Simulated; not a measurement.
SiO₂: band-structure calculation (part 2 of 2)

The same run, continued: SiO₂ (Ama2, 12 atoms in the cell); DFT, PBE0, plane waves, PAW, no spin polarisation; cutoff 420 eV, 2×4×4 k-mesh, fixed occupations. The structure derives from a Materials Project entry. The geometry comes from this level: r2SCAN.

Geometry of the input (Å; fractional positions):
```
8.2956  0.0000  0.0000
0.0000  4.3949  2.4886
0.0000  -4.3949  2.4886
Si 0.9373  0.6690  0.3400
Si 0.4373  0.3400  0.6690
Si 0.5627  0.6690  0.3400
Si 0.0627  0.3400  0.6690
O  0.0000  0.6033  0.6033
O  0.5418  0.0314  0.4631
O  0.2500  0.2631  0.5773
O  0.4582  0.4631  0.0314
O  0.7500  0.5773  0.2631
O  0.0418  0.4631  0.0314
O  0.5000  0.6033  0.6033
O  0.9582  0.0314  0.4631
```

## Output, continued
```
  k-point 2: bands = ["-21.3297", "-20.8400", "-20.8318", "-20.2628", "-19.6507", "-19.6346", "-19.6096", "-19.5982", "-9.6559", "-8.6444", "-8.5756", "-7.4182", "-6.5156", "-6.3912", "-6.0058", "-5.9375", "-4.1848", "-3.9703", "-3.7570", "-3.6017", "-3.3699", "-2.9745", "-2.9628", "-2.5078", "-2.4861", "-2.3804", "-1.9550", "-1.9185", "-1.7340", "-1.5625", "-1.3911", "-1.0590", "9.8025", "10.1583", "10.8890", "11.3500", "11.4558", "11.6776", "11.9157"]
  k-point 13: bands = ["-21.1769", "-21.1769", "-20.4493", "-20.4493", "-19.6334", "-19.6334", "-19.6308", "-19.6308", "-9.3404", "-9.3404", "-7.6125", "-7.6125", "-6.3230", "-6.3230", "-6.2041", "-6.2041", "-3.9150", "-3.9150", "-3.4298", "-3.4298", "-3.3849", "-3.3849", "-2.9583", "-2.9583", "-2.7309", "-2.7309", "-2.0321", "-2.0321", "-1.4969", "-1.4969", "-1.2191", "-1.2191", "10.2165", "10.2165", "10.4630", "10.4630", "11.5397", "11.5397", "12.3636"]
```

## File bands.tsv
```
# k_distance	band_0	band_1	band_2	band_3	band_4	band_5	band_6	band_7	band_8	band_9	band_10	band_11	band_12	band_13	band_14	band_15	band_16	band_17	band_18	band_19	band_20	band_21	band_22	band_23	band_24	band_25	band_26	band_27	band_28	band_29	band_30	band_31	band_32	band_33	band_34	band_35	band_36	band_37	band_38
# fermi_ev = -0.919280
# lock_threshold_ev = 1e-6
# [0, 0, 0] at k_distance = 0.000000
# [0, -0.5, 0.5] at k_distance = 0.714832
# [0, -0.6698419864, 0.3301580136] at k_distance = 1.143653
# [0, -0.3301580136, -0.3301580136] at k_distance = 1.965129
# [0.5, 0, 0] at k_distance = 2.880712
# [0.5, -0.3301580136, -0.3301580136] at k_distance = 3.714302
# [0.5, -0.6698419864, 0.3301580136] at k_distance = 4.535778
# [0.5, -0.5, 0.5] at k_distance = 4.964599
# [0, -0.5, 0] at k_distance = 5.782881
# levels_relative_to = fermi_ev
# free_energy_ev = -7099.171678
# largest_residual_norms_ev = 1.814e-4 2.588e-4 3.348e-4 3.477e-4 2.395e-4 2.662e-4 2.639e-4 2.888e-4 1.095e-3 1.115e-3 9.813e-4 1.042e-3 1.417e-3 1.268e-3 1.238e-3 1.350e-3 1.028e-3 1.276e-3 2.044e-3 1.311e-3 1.714e-3 1.720e-3 1.506e-3 1.978e-3 1.773e-3 1.678e-3 1.258e-3 1.459e-3 1.178e-3 1.329e-3 1.346e-3 1.510e-3 1.605e-3 1.858e-3 2.029e-3 2.080e-3 1.382e-3 1.985e-3 1.986e-3
0.000000	-20.871756	-20.411601	-19.374043	-18.711922	-18.709005	-18.674391	-18.649915	-18.648877	-9.830303	-8.717634	-6.419770	-5.942738	-5.822713	-5.720376	-5.521412	-5.370805	-3.123990	-2.947557	-2.514534	-2.357902	-2.089928	-1.862543	-1.780606	-1.743863	-1.732196	-1.731537	-0.865987	-0.775336	-0.721927	-0.361716	-0.113007	0.000000	8.324445	10.870272	11.215920	11.802557	12.027519	13.036019	13.178789
0.714832	-20.406326	-19.909763	-19.884248	-19.367704	-18.748986	-18.729287	-18.694145	-18.686777	-8.758097	-7.587640	-7.503973	-6.422285	-5.580870	-5.381997	-5.223902	-5.119871	-3.176935	-2.911685	-2.771782	-2.572984	-2.453644	-2.352268	-2.001367	-1.734551	-1.703657	-1.582955	-1.386970	-1.002844	-0.812045	-0.706990	-0.417154	-0.062606	10.781060	11.013431	11.646232	12.189544	12.268011	12.286078	12.892684
1.143653	-20.175157	-20.159645	-19.656494	-19.610050	-18.739059	-18.717227	-18.701025	-18.697059	-8.198946	-8.160159	-7.127975	-7.042854	-5.430169	-5.389812	-5.226211	-4.988587	-3.314448	-3.037552	-2.982044	-2.839372	-2.334782	-1.808602	-1.734389	-1.700771	-1.567335	-1.417310	-1.376389	-1.102405	-0.768190	-0.698016	-0.681432	-0.193673	11.303473	11.613782	11.715922	11.850382	12.303676	12.439984	12.692552
1.965129	-20.175157	-20.159645	-19.656494	-19.610050	-18.739059	-18.717227	-18.701025	-18.697059	-8.198946	-8.160159	-7.127975	-7.042854	-5.430169	-5.389812	-5.226211	-4.988587	-3.314448	-3.037552	-2.982044	-2.839372	-2.334782	-1.808602	-1.734389	-1.700771	-1.567335	-1.417310	-1.376389	-1.102405	-0.768190	-0.698016	-0.681432	-0.193673	11.303473	11.613782	11.715922	11.850382	12.303676	12.439984	12.692552
2.880712	-20.685830	-20.685830	-18.990244	-18.990244	-18.694650	-18.694650	-18.658418	-18.658418	-9.337792	-9.337792	-6.080895	-6.080895	-5.730164	-5.730164	-5.544604	-5.544604	-2.797783	-2.797783	-2.400464	-2.400464	-2.286753	-2.286753	-1.791209	-1.791209	-1.724437	-1.724437	-0.774185	-0.774185	-0.460558	-0.460558	-0.118753	-0.118753	9.202939	9.202939	11.944659	11.944659	12.607641	12.607641	13.184627
3.714302	-20.159933	-20.159933	-19.648661	-19.648661	-18.722458	-18.722458	-18.695835	-18.695835	-8.236487	-8.236487	-6.997249	-6.997249	-5.364979	-5.364979	-5.196000	-5.196000	-3.082627	-3.082627	-2.867304	-2.867304	-2.241096	-2.241096	-1.975379	-1.975379	-1.384479	-1.384479	-1.166028	-1.166028	-0.567126	-0.567126	-0.477046	-0.477046	11.505460	11.505460	11.754009	11.754009	12.099294	12.099294	13.048169
4.535778	-20.159933	-20.159933	-19.648661	-19.648661	-18.722458	-18.722458	-18.695835	-18.695835	-8.236487	-8.236487	-6.997249	-6.997249	-5.364979	-5.364979	-5.196000	-5.196000	-3.082627	-3.082627	-2.867304	-2.867304	-2.241096	-2.241096	-1.975379	-1.975379	-1.384479	-1.384479	-1.166028	-1.166028	-0.567126	-0.567126	-0.477046	-0.477046	11.505460	11.505460	11.754009	11.754009	12.099294	12.099294	13.048169
4.964599	-20.257597	-20.257597	-19.530001	-19.530001	-18.714142	-18.714142	-18.711522	-18.711522	-8.421081	-8.421081	-6.693262	-6.693262	-5.403766	-5.403766	-5.284854	-5.284854	-2.995764	-2.995764	-2.510503	-2.510503	-2.465666	-2.465666	-2.039064	-2.039064	-1.811659	-1.811659	-1.112784	-1.112784	-0.577602	-0.577602	-0.299785	-0.299785	11.135819	11.135819	11.382326	11.382326	12.458936	12.458936	13.282874
5.782881	-20.410393	-19.920769	-19.912506	-19.343472	-18.731380	-18.715349	-18.690321	-18.678936	-8.736613	-7.725072	-7.656334	-6.498880	-5.596293	-5.471934	-5.086559	-5.018269	-3.265540	-3.051000	-2.837752	-2.682456	-2.450592	-2.055264	-2.043533	-1.588532	-1.566819	-1.461164	-1.035754	-0.999260	-0.814713	-0.643263	-0.471819	-0.139763	10.721763	11.077578	11.808272	12.269249	12.375096	12.596879	12.834979
```

## File rho_z.tsv
```
# z_ang	rho[e/angstrom^3]
# format = dft-planar-average/11
# lattice	8.295565425	0.000000000	0.000000000
# lattice	0.000000000	4.394867432	2.488566487
# lattice	0.000000000	-4.394867432	2.488566487
# sites	12
# site	14	7.775447984	1.446135876	2.511001503
# site	14	3.627665271	-1.446135876	2.511001503
# site	14	4.667900154	1.446135876	2.511001503
# site	14	0.520117442	-1.446135876	2.511001503
# site	8	0.000000000	0.000000000	3.002836481
# site	8	4.494880037	-1.897315058	1.230481221
# site	8	2.073891356	-1.381039839	2.091425513
# site	8	3.800685389	1.897315058	1.230481221
# site	8	6.221674069	1.381039839	2.091425513
# site	8	0.347097324	1.897315058	1.230481221
# site	8	4.147782713	0.000000000	3.002836481
# site	8	7.948468102	-1.897315058	1.230481221
0.000000	3.293178e-1
0.140292	3.554139e-1
0.280585	3.519204e-1
0.420877	3.230660e-1
0.561170	2.833794e-1
0.701462	2.512169e-1
0.841754	2.392330e-1
0.982047	2.459697e-1
1.122339	2.599307e-1
1.262632	2.725848e-1
1.402924	2.825066e-1
1.543217	2.925113e-1
1.683509	3.105385e-1
1.823801	3.474413e-1
1.964094	4.066792e-1
2.104386	4.787555e-1
2.244679	5.505831e-1
2.384971	6.166120e-1
2.525263	6.738514e-1
2.665556	7.126452e-1
2.805848	7.225971e-1
2.946141	7.010156e-1
3.086433	6.480087e-1
3.226726	5.625694e-1
3.367018	4.516696e-1
3.507310	3.359208e-1
3.647603	2.386812e-1
3.787895	1.714662e-1
3.928188	1.317904e-1
4.068480	1.122038e-1
4.208772	1.075950e-1
4.349065	1.154951e-1
4.489357	1.362964e-1
4.629650	1.728200e-1
4.769942	2.240727e-1
4.910235	2.809436e-1
```

## File v_z.tsv
```
# z_ang	v_es[eV]	v_tot[eV]
# format = dft-planar-average/11
# xc	pbe0
# density_cutoff_ev	1680
# datasets	Si=:simpson_from_first_knot:soft:fock:shift=0	O=:simpson_from_first_knot:soft:fock:shift=0
# lattice	8.295565425	0.000000000	0.000000000
# lattice	0.000000000	4.394867432	2.488566487
# lattice	0.000000000	-4.394867432	2.488566487
# sites	12
# site	14	7.775447984	1.446135876	2.511001503
# site	14	3.627665271	-1.446135876	2.511001503
# site	14	4.667900154	1.446135876	2.511001503
# site	14	0.520117442	-1.446135876	2.511001503
# site	8	0.000000000	0.000000000	3.002836481
# site	8	4.494880037	-1.897315058	1.230481221
# site	8	2.073891356	-1.381039839	2.091425513
# site	8	3.800685389	1.897315058	1.230481221
# site	8	6.221674069	1.381039839	2.091425513
# site	8	0.347097324	1.897315058	1.230481221
# site	8	4.147782713	0.000000000	3.002836481
# site	8	7.948468102	-1.897315058	1.230481221
0.000000	5.061527e0	2.801073e-1
0.140292	4.876023e0	-4.771753e-2
0.280585	4.841563e0	-2.229922e-1
0.420877	4.926432e0	-2.619480e-1
0.561170	4.959693e0	-3.620719e-1
0.701462	4.787867e0	-6.211471e-1
0.841754	4.407095e0	-1.070353e0
0.982047	3.639231e0	-1.920562e0
1.122339	2.492776e0	-3.212387e0
1.262632	1.359588e0	-4.594822e0
1.402924	4.702392e-1	-5.773245e0
1.543217	-2.258082e-1	-6.790858e0
1.683509	-8.757111e-1	-7.792069e0
1.823801	-1.318494e0	-8.571387e0
1.964094	-1.447189e0	-9.010791e0
2.104386	-1.394757e0	-9.222399e0
2.244679	-1.501599e0	-9.553467e0
2.384971	-1.863474e0	-1.010524e1
2.525263	-2.311965e0	-1.069914e1
2.665556	-2.841872e0	-1.132459e1
2.805848	-3.357312e0	-1.185300e1
2.946141	-3.582548e0	-1.199134e1
3.086433	-3.398427e0	-1.159266e1
3.226726	-2.976547e0	-1.083691e1
3.367018	-2.275182e0	-9.721611e0
3.507310	-1.163076e0	-8.102552e0
3.647603	2.755009e-1	-6.102701e0
3.787895	1.811804e0	-3.987394e0
3.928188	3.131408e0	-2.126917e0
4.068480	4.275555e0	-5.959843e-1
4.208772	5.303005e0	6.819198e-1
4.349065	6.048669e0	1.565244e0
4.489357	6.267098e0	1.803753e0
4.629650	6.070137e0	1.561984e0
4.769942	5.741540e0	1.129464e0
4.910235	5.377517e0	6.716356e-1
```

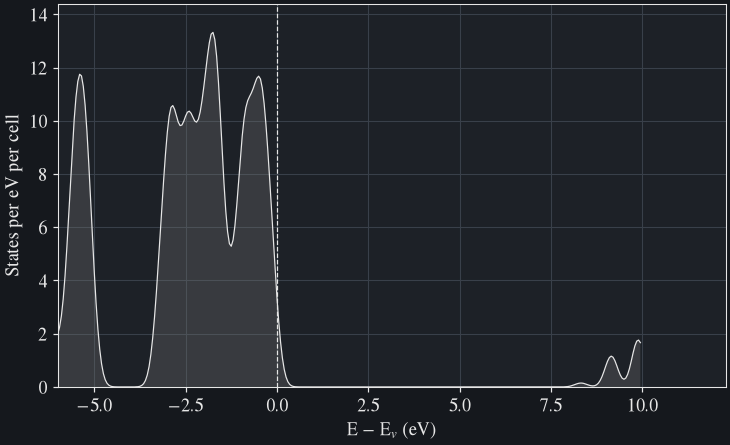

Fig. 1: Density of states (the curve is built from the levels of the k mesh with Gaussians 0.4 eV wide, which also blur the band edges), with energies from the valence-band top. There is a gap of 8.32 eV on the k-point mesh. Small ripples come from the finite k-point mesh.

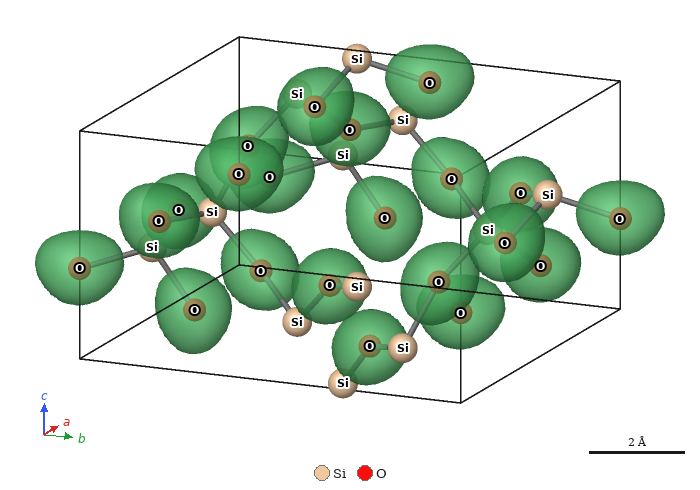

Fig. 2: Isosurface of the valence pseudo-density at 0.8 e/Å³ (green), seen at an oblique angle. Sticks mark near contacts. The outline is the cell set on symmetry axes. At this value the density breaks into separate islands; it holds about 65 % of the electrons treated as valence. On the grid the lowest density along these lines, outside the cores, is 1.1 e/Å³ (Si–O, 1.61 Å). In a PAW calculation such maps are meaningful between the atoms, not at the nuclei.

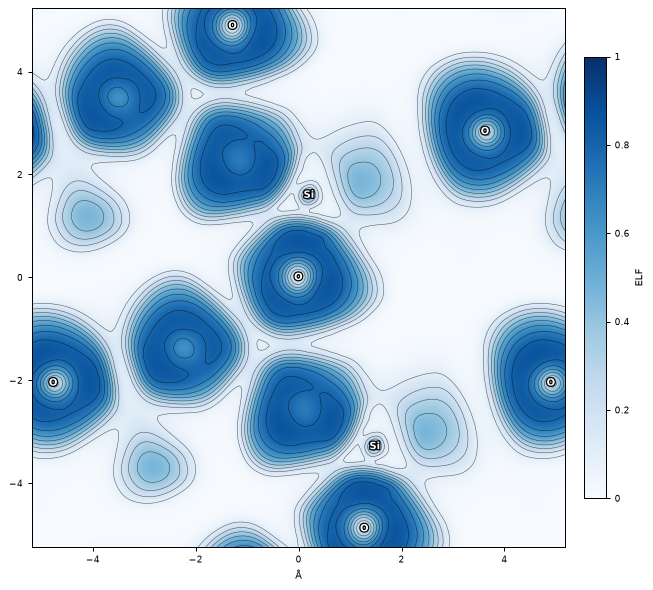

Fig. 3: ELF on the (111) plane of the conventional cell. Atoms in the plane: Si and O. Si–O (1.61 Å): the ELF peaks at about 0.85 between the atoms (a shared but strongly polarised pair).

Cost: the PBE0 single point behind this (12 atoms in its input) needed 32 s (wall time) on one NVIDIA H100 GPU, with 2 threads of AMD EPYC 7R13 (Zen 3). The host was shared, so the time is rough. The program was a development build.
